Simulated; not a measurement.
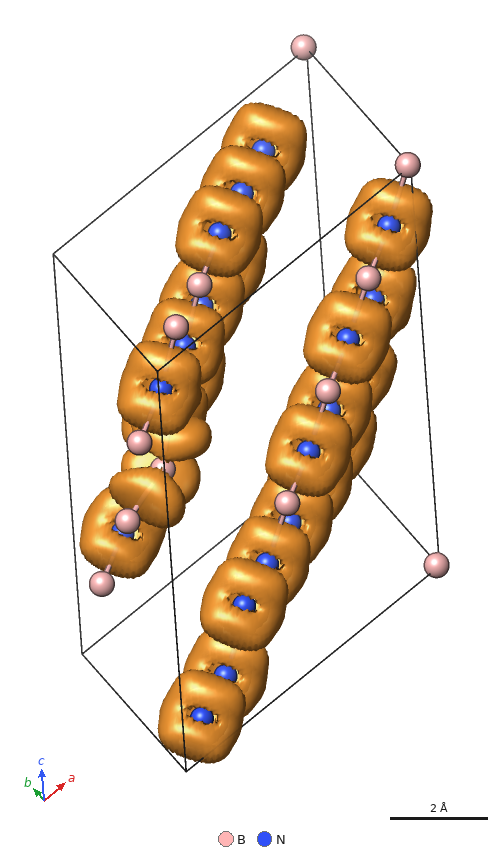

Figure 1: B$_{25}$N$_{23}$ (cell with a defect). Isosurface of the ELF at 0.75 (orange), seen slightly off an axis. Core shells and regions of very low density are left out. Sticks mark near contacts.

Level of theory: DFT PBE+D3(BJ), scalar-relativistic, plane waves, PAW.

In a PAW calculation such maps are meaningful between the atoms, not at the nuclei.

```
CELL_PARAMETERS angstrom
-6.26528 -3.61726 3.29488
-7.51834 1.44691 -3.29488
-2.50611 -7.23453 -3.29488
ATOMIC_POSITIONS crystal
B 0.99139 0.00543 0.00543
B 0.82776 0.79484 0.04448
B 0.82776 0.04448 0.79484
B 0.66116 0.58675 0.08483
B 0.15763 0.21258 0.96734
B 0.66227 0.83593 0.83593
B 0.20251 0.43053 0.70276
B 0.66116 0.08483 0.58675
B 0.20251 0.70276 0.43053
B 0.15763 0.96734 0.21258
B 0.49512 0.37890 0.12927
B 0.49561 0.62792 0.87761
B 0.00276 0.24809 0.74809
B 0.49561 0.87761 0.62792
B 0.01869 0.47664 0.47664
B 0.49512 0.12927 0.37890
B 0.00276 0.74809 0.24809
B 0.32991 0.41937 0.92385
B 0.33874 0.66333 0.66333
B 0.82520 0.29180 0.54474
B 0.32991 0.92385 0.41937
B 0.82520 0.54474 0.29180
B 0.66168 0.33612 0.33612
B 0.32457 0.17333 0.17333
B 0.17728 0.51389 0.51389
N 0.94409 0.34069 0.59409
N 0.94409 0.59409 0.34069
N 0.76927 0.14082 0.64370
N 0.28691 0.76570 0.50802
N 0.76973 0.39232 0.39232
N 0.26846 0.02201 0.26994
N 0.76927 0.64370 0.14082
N 0.26846 0.26994 0.02201
N 0.28691 0.50802 0.76570
N 0.60642 0.93241 0.68361
N 0.60730 0.18308 0.43342
N 0.11546 0.80872 0.29922
N 0.60730 0.43342 0.18308
N 0.09609 0.06500 0.06500
N 0.60642 0.68361 0.93241
N 0.11546 0.29922 0.80872
N 0.43884 0.97860 0.47678
N 0.43854 0.22698 0.22698
N 0.93841 0.85071 0.10088
N 0.43884 0.47678 0.97860
N 0.93841 0.10088 0.85071
N 0.77261 0.89186 0.89186
N 0.44063 0.72437 0.72437
```

Describe the localisation domains.

Answer. The ELF exceeds this value in three regions between bonded B–B atoms (shared pairs) and 23 regions on N in which the atom's valence shell and bonds are merged, counted in one cell of 48 atoms. Any copies at cell faces, edges or corners count once.

Values along some short contacts:
B–N (1.43 Å): the ELF peaks at about 0.95 between the atoms (a shared but strongly polarised pair). B–B (1.60 Å): the ELF peaks at about 1 between the atoms (a covalent bond).

A run of the PBE+D3(BJ) relaxation behind this (48 atoms in its input) took 94 s (wall time) on 4 threads of Arm Neoverse V1, with a peak memory of 1.2 GiB. The command was `dft run input.yaml --threads 4 --pin off --max-ram 6144MiB --backend cpu --events-out ev --progress --plain --runs-dir out`. The host was shared with other jobs. The program was a development build.
